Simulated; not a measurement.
**Run report: Al3GaN4, molecular dynamics (part 2 of 4)**

Al3GaN4 (16 atoms in the cell); DFT PBE, scalar-relativistic, plane waves, PAW, no spin polarisation; cutoff 420 eV, 2×2×2 k-mesh, Fermi–Dirac smearing of 0.02 eV. The structure derives from a Materials Project entry. Some settings of this run were made unusual or wrong on purpose.

Geometry of the input (Å; fractional positions):
```
-4.4014  4.4014  0.0000
0.0000  4.4014  -4.4014
-4.4014  0.0000  -4.4014
Al 0.5000  -0.0000  0.0000
Al 0.0000  0.5000  0.5000
Al 0.5000  0.5000  0.0000
Al 0.0000  -0.0000  0.5000
Al 0.0000  0.5000  -0.0000
Al 0.5000  -0.0000  0.5000
Ga 0.5000  0.5000  0.5000
Ga 0.0000  0.0000  0.0000
N  0.6279  0.1162  0.6279
N  0.1279  0.6162  0.1279
N  0.6279  0.6279  0.6279
N  0.1279  0.1279  0.1279
N  0.1162  0.6279  0.6279
N  0.6162  0.1279  0.1279
N  0.6279  0.6279  0.1162
N  0.1279  0.1279  0.6162
```

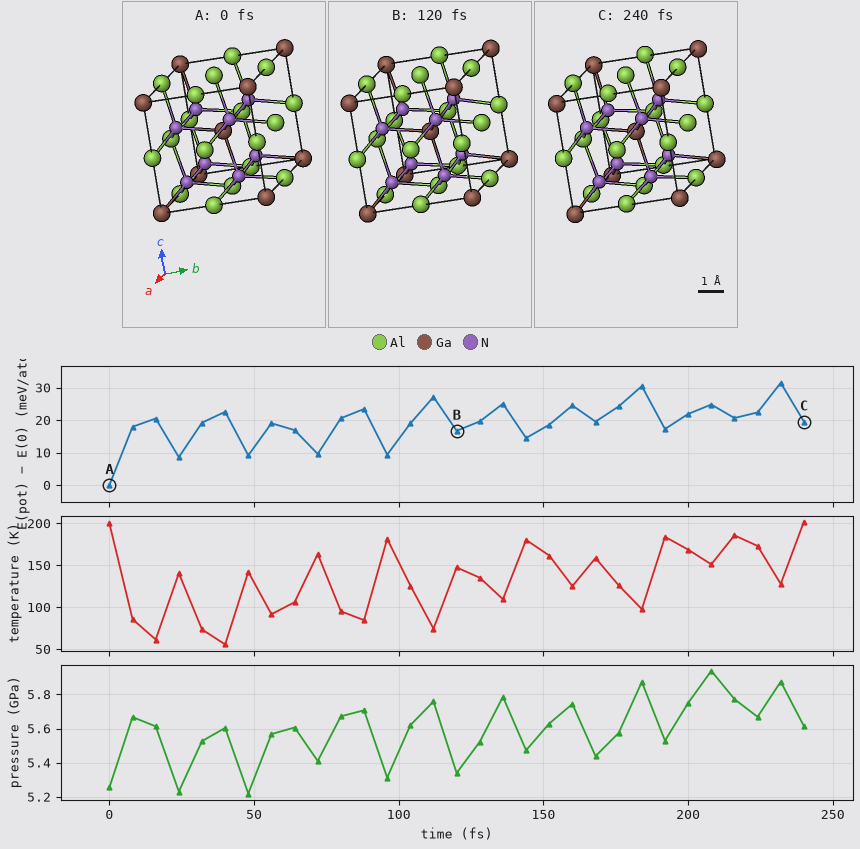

**Figure 1.** Frames of the molecular dynamics (ball-and-stick, reduced simulation cell, seen slightly off an axis) above the curves, on which the letters mark them. The trajectory kept here has 31 frames over 240 fs. The temperature starts at 200 K, ranges from 56 to 202 K and averages 152 K over the second half. The potential energy ends 19.6 meV/atom above its first value. The conserved quantity stays within 6.8 meV/atom. With the common drift removed, the root-mean-square displacement is 0.06 Å, and N12 has moved furthest (0.10 Å).

```
SCF converged after 8 iterations
Free energy (F): -13880.682367 eV
Harris-Foulkes:  -13880.682367 eV  (|F-HF|=2.05e-8)
Internal energy: -13880.682367 eV  (E = F + TS)
E sigma→0 (E₀):  -13880.682367 eV
Fermi energy:    9.678775 eV
--- Per-component energies (eV) ---
  E_band       = 53.702543
  E_kinetic    = 1451.662269
  E_local      = -6076.469844  (includes V_loc(G=0)·N_el)
  E_nonlocal   = 1282.117184
  E_hartree    = 2663.555515
  E_xc         = -868.761028
  E_vxc        = -916.191137  (∫ρ·V_xc dr)
  E_paw        = -7811.929947  (= ΣΔE_a)
  E_vpaw       = -1014.526464  (= ΣTr[D̂ρ^β])
  E_aug_tail   = 0.000632  (compensation charges beyond the density's cutoff)
  E_ewald      = -4520.857148
  E_smearing   = -0.000000  (= −TS)
  E_closure    = -0.000000  (closes the sum)
  Σ components = -13880.682367   (vs F -13880.682367, Δ=0.00e0)
--- Forces (eV/Å), atoms counted from 1 ---
  atom   1  Al     0.17779077     0.68820639     0.18075173
  atom   2  Al     0.15832791    -0.34480778     0.11331691
  atom   3  Al    -0.09420882     1.04979261    -0.66404471
  atom   4  Al     0.28353599    -0.39204929     0.24906342
  atom   5  Al    -0.14296693     0.58119093     0.95259599
  atom   6  Al    -0.60098154    -0.02813038    -0.27997926
  atom   7  Ga    -1.09931849    -0.32892144     0.10517776
  atom   8  Ga    -0.73484071    -0.21710432    -0.11705210
  atom   9  N      0.75777028     0.17665519    -0.38343780
  atom  10  N      0.42650504     0.18140250    -0.29216213
  atom  11  N      0.52627927    -0.16550687     0.70225290
  atom  12  N      0.68295812    -1.13415070     0.26308454
  atom  13  N      0.13599510     0.45295655    -0.74029136
  atom  14  N     -0.10782661    -0.29672671     0.88800871
  atom  15  N      0.20301915    -0.66802649    -0.31989769
  atom  16  N     -0.57205313     0.44523364    -0.65739952
  max |Σ_I F_I| component: 1.46e-5 eV/Å
--- Stress (GPa, compression-positive) ---
        5.403881       0.045776      -0.852374
        0.045803       5.346827       1.640325
       -0.852379       1.640309       5.307709
  P = ⅓ Tr σ = 5.3528 GPa (53.528 kbar)
--- MD trajectory: 30 steps, t = 0.0 → 240.0 fs ---
  final state: T = 202.0 K   F+E_penalty+E_count = -13880.68236711 eV   E_kin = 0.391599 eV
  conserved energy: peak-to-peak 1.089e-1 eV (6.807e-3 eV/atom) over 240.0 fs
```

Trajectory as extended XYZ (Å, eV, eV/Å), 31 frames, from step=0 to step=30
```
16
Lattice="-4.4014 4.4014 0.0000 0.0000 4.4014 -4.4014 -4.4014 0.0000 -4.4014" Properties=species:S:1:pos:R:3:forces:R:3 step=0 time_fs=0.0 energy=-13880.99550 temperature=200.0 pressure_GPa=5.25
Al   -2.2007    2.2007    0.0000    0.0145  -0.0145   0.0237
Al   -2.2007    2.2007   -4.4014    0.0145  -0.0145   0.0236
Al   -2.2007    4.4014   -2.2007    0.0145  -0.0236   0.0145
Al   -2.2007    0.0000   -2.2007    0.0145  -0.0237   0.0145
Al    0.0000    2.2007   -2.2007    0.0237  -0.0145   0.0145
Al   -4.4014    2.2007   -2.2007    0.0236  -0.0145   0.0145
Ga   -4.4014    4.4014   -4.4014    0.0025  -0.0025   0.0025
Ga    0.0000    0.0000    0.0000    0.0025  -0.0025   0.0025
N    -5.5275    3.2754   -3.2754   -0.0105   0.0013  -0.0013
N    -1.1260    3.2754   -3.2754   -0.0105   0.0013  -0.0013
N    -5.5275    5.5275   -5.5275   -0.0421   0.0421  -0.0421
N    -1.1260    1.1260   -1.1260   -0.0421   0.0421  -0.0421
N    -3.2754    3.2754   -5.5275   -0.0013   0.0013  -0.0105
N    -3.2754    3.2754   -1.1260   -0.0013   0.0013  -0.0105
N    -3.2754    5.5275   -3.2754   -0.0013   0.0105  -0.0013
N    -3.2754    1.1260   -3.2754   -0.0013   0.0105  -0.0013
16
Lattice="-4.4014 4.4014 0.0000 0.0000 4.4014 -4.4014 -4.4014 0.0000 -4.4014" Properties=species:S:1:pos:R:3:forces:R:3 step=1 time_fs=8.0 energy=-13880.70829 temperature=85.8 pressure_GPa=5.67
Al   -2.1966    2.2103   -0.0089   -0.0744  -0.4237   0.0392
Al   -2.1872    2.1921   -4.3801   -0.4329   0.4805  -0.4112
Al   -2.1967    4.4155   -2.1831   -0.3074   0.3761   0.0115
Al   -2.1774   -0.0244   -2.1761    0.0560   1.1111  -0.8257
Al   -0.0151    2.2123   -2.2088    0.4610  -0.0652  -0.0558
Al   -4.3840    2.1826   -2.2307   -0.6343   0.6670   0.8844
Ga   -4.4143    4.3821   -4.3916    0.6255   0.3241  -0.3763
Ga   -0.0100    0.0081   -0.0119    0.5137  -0.6200   0.5795
N    -5.5477    3.2764   -3.2936    0.5508  -0.0759   0.2922
N    -1.1704    3.2906   -3.2333    0.7241  -0.1309  -0.7665
N    -5.5212    5.5444   -5.5076    0.0315  -0.0838  -0.2123
N    -1.0858    1.1126   -1.1052   -0.6509   0.3959  -0.5525
N    -3.2456    3.3042   -5.6058   -0.7956  -0.8856   1.7254
N    -3.2455    3.2583   -1.1366   -0.7153   0.3772   0.1099
N    -3.2667    5.5457   -3.2843   -0.2953  -0.3382   0.1013
N    -3.3037    1.1631   -3.2637    0.9437  -1.1088  -0.5431
16
Lattice="-4.4014 4.4014 0.0000 0.0000 4.4014 -4.4014 -4.4014 0.0000 -4.4014" Properties=species:S:1:pos:R:3:forces:R:3 step=2 time_fs=16.0 energy=-13880.66735 temperature=61.5 pressure_GPa=5.61
Al   -2.1942    2.2101   -0.0170   -0.2248  -0.4468   0.1046
Al   -2.1835    2.1946   -4.3682   -0.4783   0.5480  -0.5895
Al   -2.1996    4.4382   -2.1653   -0.3022   0.2139  -0.2036
Al   -2.1527   -0.0234   -2.1704   -0.4613   0.8638  -0.7700
Al   -0.0197    2.2224   -2.2181    0.5798  -0.0987  -0.0597
Al   -4.3810    2.1797   -2.2405   -0.4415   0.5159   0.9211
Ga   -4.4215    4.3656   -4.3851    0.9085   0.6229  -0.6016
Ga   -0.0154    0.0108   -0.0187    0.6685  -0.7772   0.7605
N    -5.5437    3.2740   -3.2990    0.4462  -0.2317   0.4115
N    -1.1829    3.3000   -3.2250    0.7881   0.0123  -0.7793
N    -5.5135    5.5576   -5.4970    0.0457  -0.1951  -0.2846
N    -1.0742    1.1165   -1.1086   -0.7989   0.4477  -0.5699
N    -3.2508    3.2939   -5.6082   -0.4926  -0.5541   1.6540
N    -3.2471    3.2578   -1.1422   -0.6996   0.4173   0.1413
N    -3.2710    5.5490   -3.2888   -0.2582  -0.3325   0.0973
N    -3.2904    1.1513   -3.2759    0.7207  -1.0057  -0.2323
16
Lattice="-4.4014 4.4014 0.0000 0.0000 4.4014 -4.4014 -4.4014 0.0000 -4.4014" Properties=species:S:1:pos:R:3:forces:R:3 step=3 time_fs=24.0 energy=-13880.85792 temperature=140.6 pressure_GPa=5.23
Al   -2.1969    2.1997   -0.0227   -0.3439  -0.0629   0.1832
Al   -2.1908    2.2096   -4.3697   -0.1398   0.1497  -0.4007
Al   -2.2096    4.4660   -2.1520   -0.0238  -0.4061  -0.5113
Al   -2.1385   -0.0025   -2.1823   -1.0427  -0.2486  -0.2414
Al   -0.0109    2.2303   -2.2289    0.3478  -0.0570   0.0705
Al   -4.3881    2.1887   -2.2292    0.3038  -0.2141   0.3388
Ga   -4.4208    4.3545   -4.3839    0.6955   0.7591  -0.5198
Ga   -0.0150    0.0065   -0.0187    0.3252  -0.3091   0.4172
N    -5.5200    3.2613   -3.2863   -0.1881  -0.2779   0.2249
N    -1.1606    3.3100   -3.2511    0.2471   0.2428  -0.1339
N    -5.5038    5.5623   -5.4989   -0.0707  -0.2266  -0.1591
N    -1.0979    1.1403   -1.1373   -0.2800   0.1032  -0.0140
N    -3.2778    3.2591   -5.5374    0.3443   0.3327   0.1622
N    -3.2796    3.2757   -1.1417    0.0174   0.1252   0.0860
N    -3.2867    5.5377   -3.2890    0.0381   0.0024   0.0173
N    -3.2451    1.0950   -3.2984   -0.2300   0.0870   0.4803
16
Lattice="-4.4014 4.4014 0.0000 0.0000 4.4014 -4.4014 -4.4014 0.0000 -4.4014" Properties=species:S:1:pos:R:3:forces:R:3 step=4 time_fs=32.0 energy=-13880.68795 temperature=73.6 pressure_GPa=5.53
Al   -2.2076    2.1877   -0.0243   -0.2428   0.3454   0.2212
Al   -2.2014    2.2282   -4.3804    0.4971  -0.5667   0.2762
Al   -2.2201    4.4847   -2.1503    0.2401  -0.8665  -0.5966
Al   -2.1482    0.0128   -2.1999   -0.5964  -1.0286   0.3025
Al    0.0059    2.2369   -2.2381   -0.0846   0.0423   0.3537
Al   -4.3883    2.1928   -2.2100    0.6011  -0.5865  -0.0325
Ga   -4.4139    4.3501   -4.3873    0.0480   0.7216  -0.0975
Ga   -0.0116   -0.0005   -0.0151   -0.0101   0.4393  -0.0231
N    -5.5043    3.2363   -3.2634   -0.6257   0.0255  -0.1897
N    -1.1271    3.3309   -3.2834   -0.4098  -0.0292   0.5410
N    -5.4971    5.5570   -5.5079   -0.2226  -0.1840   0.1167
N    -1.1342    1.1688   -1.1668    0.3492  -0.2261   0.3675
N    -3.2898    3.2387   -5.4588    0.3636   0.6610  -1.4295
N    -3.3117    3.2994   -1.1373    0.7439  -0.2422  -0.0778
N    -3.3009    5.5263   -3.2884    0.2409   0.3029  -0.0282
N    -3.2097    1.0420   -3.2999   -0.8920   1.1919   0.2962
16
Lattice="-4.4014 4.4014 0.0000 0.0000 4.4014 -4.4014 -4.4014 0.0000 -4.4014" Properties=species:S:1:pos:R:3:forces:R:3 step=5 time_fs=40.0 energy=-13880.63430 temperature=55.6 pressure_GPa=5.60
Al   -2.2240    2.1836   -0.0207    0.1325   0.4690   0.1083
Al   -2.2007    2.2339   -4.3850    0.6865  -0.7760   0.5355
Al   -2.2253    4.4837   -2.1624    0.3987  -0.8572  -0.4645
Al   -2.1717    0.0047   -2.2108    0.0575  -0.9317   0.6042
Al    0.0209    2.2446   -2.2394   -0.5240  -0.0206   0.5097
Al   -4.3747    2.1834   -2.1913    0.2658  -0.4183  -0.3054
Ga   -4.4064    4.3521   -4.3917   -0.4845   0.5005   0.3020
Ga   -0.0083   -0.0037   -0.0116   -0.1383   0.9324  -0.3585
N    -5.5162    3.2120   -3.2487   -0.3634   0.3426  -0.3689
N    -1.1114    3.3508   -3.2920   -0.6819  -0.4461   0.6839
N    -5.5002    5.5435   -5.5118   -0.2203  -0.0328   0.2841
N    -1.1555    1.1877   -1.1805    0.5834  -0.5104   0.3636
N    -3.2859    3.2473   -5.4426    0.2933   0.5017  -1.7312
N    -3.3112    3.3126   -1.1364    0.7362  -0.3994  -0.1008
N    -3.3045    5.5283   -3.2891    0.1646   0.2524  -0.0158
N    -3.2133    1.0412   -3.2883   -0.9060   1.3939  -0.0462
16
Lattice="-4.4014 4.4014 0.0000 0.0000 4.4014 -4.4014 -4.4014 0.0000 -4.4014" Properties=species:S:1:pos:R:3:forces:R:3 step=6 time_fs=48.0 energy=-13880.84913 temperature=142.2 pressure_GPa=5.22
Al   -2.2376    2.1902   -0.0146    0.5931   0.2200  -0.1122
Al   -2.1841    2.2219   -4.3772    0.0880  -0.2380   0.0556
Al   -2.2213    4.4628   -2.1854    0.2998  -0.3351  -0.1254
Al   -2.1942   -0.0251   -2.2078    0.3365   0.2182   0.1029
Al    0.0241    2.2520   -2.2288   -0.6804  -0.2997   0.3773
Al   -4.3547    2.1643   -2.1794   -0.5658   0.2431  -0.2755
Ga   -4.4032    4.3585   -4.3934   -0.5053   0.1335   0.3804
Ga   -0.0062    0.0013   -0.0113   -0.1973   0.8255  -0.4150
N    -5.5445    3.2026   -3.2501    0.3550   0.4563  -0.2248
N    -1.1258    3.3511   -3.2704   -0.1907  -0.4964   0.0472
N    -5.5131    5.5283   -5.5032   -0.0376   0.1318   0.1342
N    -1.1512    1.1842   -1.1782    0.3755  -0.6124   0.2746
N    -3.2688    3.2784   -5.5031    0.1873  -0.0974  -0.2717
N    -3.2779    3.3082   -1.1399   -0.0217  -0.2428   0.1022
N    -3.3010    5.5415   -3.2904   -0.0509  -0.0897   0.0500
N    -3.2573    1.1024   -3.2786    0.0143   0.1832  -0.0999
16
Lattice="-4.4014 4.4014 0.0000 0.0000 4.4014 -4.4014 -4.4014 0.0000 -4.4014" Properties=species:S:1:pos:R:3:forces:R:3 step=7 time_fs=56.0 energy=-13880.69070 temperature=91.7 pressure_GPa=5.57
Al   -2.2377    2.2020   -0.0110    0.7725  -0.2325  -0.1223
Al   -2.1651    2.2041   -4.3680   -0.5064   0.2584  -0.3837
Al   -2.2104    4.4338   -2.2117   -0.1041   0.3497   0.3789
Al   -2.2095   -0.0505   -2.2025    0.8766   1.4828  -0.7150
Al    0.0117    2.2525   -2.2094   -0.3935  -0.5737   0.0921
Al   -4.3474    2.1504   -2.1736   -1.3114   1.0078   0.2000
Ga   -4.4044    4.3663   -4.3917   -0.1874  -0.1117   0.2259
Ga   -0.0058    0.0139   -0.0146   -0.0713   0.3546  -0.1760
N    -5.5575    3.2133   -3.2616    0.7668   0.3674  -0.0456
N    -1.1489    3.3294   -3.2463    0.5570  -0.3240  -0.6582
N    -5.5280    5.5186   -5.4884    0.1690   0.1108  -0.2777
N    -1.1300    1.1534   -1.1636   -0.0788  -0.2821   0.1515
N    -3.2431    3.3059   -5.5770   -0.6452  -0.8864   1.5376
N    -3.2449    3.2930   -1.1389   -0.7135   0.0619   0.1715
N    -3.2996    5.5509   -3.2896   -0.0924  -0.3224   0.0937
N    -3.3016    1.1730   -3.2730    0.9620  -1.2601  -0.4728
16
Lattice="-4.4014 4.4014 0.0000 0.0000 4.4014 -4.4014 -4.4014 0.0000 -4.4014" Properties=species:S:1:pos:R:3:forces:R:3 step=8 time_fs=64.0 energy=-13880.72450 temperature=106.1 pressure_GPa=5.61
Al   -2.2200    2.2087   -0.0101    0.4395  -0.4820   0.0952
Al   -2.1574    2.1919   -4.3675   -0.7599   0.4423  -0.6362
Al   -2.2016    4.4122   -2.2299   -0.3351   0.4662   0.6019
Al   -2.2048   -0.0421   -2.2135    0.4410   1.1612  -0.4911
Al   -0.0102    2.2399   -2.1873    0.1630  -0.6148  -0.1943
Al   -4.3702    2.1594   -2.1630   -0.8094   0.8022  -0.0333
Ga   -4.4073    4.3733   -4.3880    0.2208  -0.0685  -0.0404
Ga   -0.0060    0.0299   -0.0197    0.2661  -0.3376   0.2289
N    -5.5367    3.2407   -3.2754    0.3942  -0.0031   0.1435
N    -1.1478    3.2926   -3.2509    0.6648   0.1353  -0.5570
N    -5.5356    5.5137   -5.4856    0.2236  -0.0228  -0.5850
N    -1.1119    1.1093   -1.1419   -0.5927   0.4097  -0.1324
N    -3.2455    3.2944   -5.5840   -0.5074  -0.5822   1.4489
N    -3.2430    3.2802   -1.1303   -0.6443   0.2101   0.0220
N    -3.3023    5.5462   -3.2846    0.1277  -0.1818   0.0641
N    -3.3040    1.1891   -3.2885    0.7083  -1.3340   0.0651
16
Lattice="-4.4014 4.4014 0.0000 0.0000 4.4014 -4.4014 -4.4014 0.0000 -4.4014" Properties=species:S:1:pos:R:3:forces:R:3 step=9 time_fs=72.0 energy=-13880.84202 temperature=163.5 pressure_GPa=5.41
Al   -2.1917    2.2045   -0.0070   -0.2816  -0.2553   0.2297
Al   -2.1672    2.1896   -4.3817   -0.5372   0.2468  -0.5015
Al   -2.2003    4.4008   -2.2346   -0.1831   0.0018   0.4096
Al   -2.1897   -0.0066   -2.2363   -0.4904  -0.2366   0.3584
Al   -0.0288    2.2126   -2.1692    0.6677  -0.2573  -0.4340
Al   -4.4125    2.1873   -2.1529    0.3858   0.0382  -0.5520
Ga   -4.4084    4.3799   -4.3845    0.5551   0.2029  -0.3804
Ga   -0.0038    0.0433   -0.0228    0.4627  -0.9179   0.5336
N    -5.4977    3.2686   -3.2831   -0.4886  -0.3944   0.3032
N    -1.1169    3.2610   -3.2806    0.0914   0.5296   0.0806
N    -5.5335    5.5076   -5.5090    0.0277  -0.0684  -0.3492
N    -1.1198    1.0823   -1.1255   -0.6581   0.8690  -0.3111
N    -3.2706    3.2566   -5.5265    0.1967   0.3077  -0.0103
N    -3.2698    3.2764   -1.1204    0.0460   0.0889  -0.1120
N    -3.2994    5.5333   -3.2766    0.2934   0.1210   0.0194
N    -3.2748    1.1459   -3.3014   -0.0875  -0.2760   0.7160
```

The PBE dynamics run behind this (16 atoms in its input) needed 40 s (wall time) on 4 threads (processor not recorded). Launch command: `dft run input.yaml --threads 4 --pin off --max-ram 5120MiB --backend cpu --events-out ev --progress --plain --runs-dir out`. The program was a development build.
